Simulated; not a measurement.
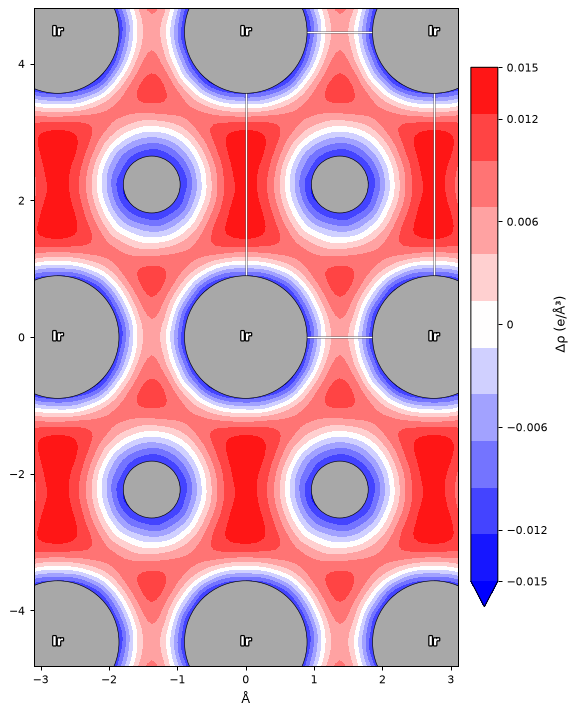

Ir. Difference of the valence pseudo-densities of two functionals at the same geometry, on the (100) plane of the calculation cell: PBEsol less BLYP.

Space group P6₃/mmc; a cell that goes back to a database of computed crystals (as listed there, or changed since), not necessarily the ambient phase.

Both computed with an electronic-structure code (plane waves, PAW), on the same k-point mesh. Grey discs cover the atomic cores.

Question: Where does the change of functional move the electrons?

Answer: Against BLYP, PBEsol gives less density around Ir (−0.004 e/Å³ on average at 1.0 Å from the nucleus) and a change of +0.006 e/Å³ at the midpoint of Ir–Ir.

Of two timed runs behind this (inputs of 2 atoms), the shorter needed 2.3 s of wall time and the longer 2.4 s, on 2 threads of Arm Neoverse V1. The hosts were shared with other jobs. The program was a development build.
